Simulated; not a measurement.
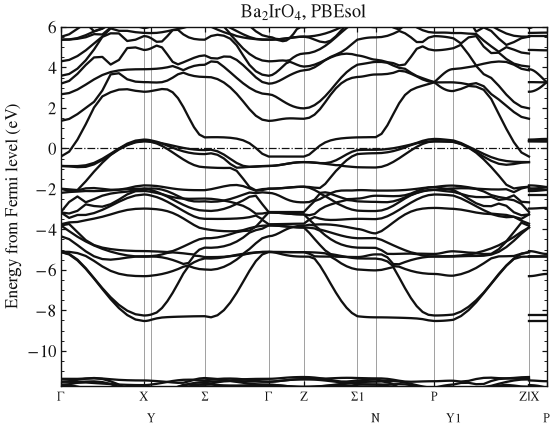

What does this figure show?

Band structure of Ba2IrO4, space group I4/mmm, 7 atoms in the primitive cell (a = 4.033 Å, c = 13.437 Å (tetragonal axes)). Method: PBEsol, built-in PAW, no spin polarisation, no spin-orbit coupling, 9×9×9 k mesh, 420 eV cutoff, Fermi-Dirac smearing of 0.05 eV. Energies are counted from the Fermi level.

A metal: 4 bands cross the Fermi level along this path. At Z the nearest levels lie 0.40 eV below and 1.46 eV above the Fermi level.

An odd number of electrons without spin polarisation forces a metal. Spin-orbit coupling is left out, which matters for Ir. The PAW data sets were made with another functional. The cell is at −5 GPa in this functional. The cell is a database's computed one. Bands are joined in order of energy, so crossings between the computed points show as kinks or gaps. In reduced coordinates of the cell that was run, X is (0, 0, 0.5), Y is (−0.045, 0.045, 0.5), Σ is (−0.273, 0.273, 0.273), Z is (0.5, 0.5, −0.5), Σ1 is (0.273, 0.727, −0.273), N is (0, 0.5, 0), P is (0.25, 0.25, 0.25) and Y1 is (0.5, 0.5, −0.045).

Timing: the PBEsol band structure behind this (7 atoms in its input) took 19 s of wall time on 4 threads of Arm Neoverse V1, with a peak memory of 0.73 GiB. The command was `dft run input.yaml --threads 4 --pin off --max-ram 11264MiB --backend cpu --events-out ev --progress --plain --runs-dir out`. The host was shared with other jobs. The program was a development build.
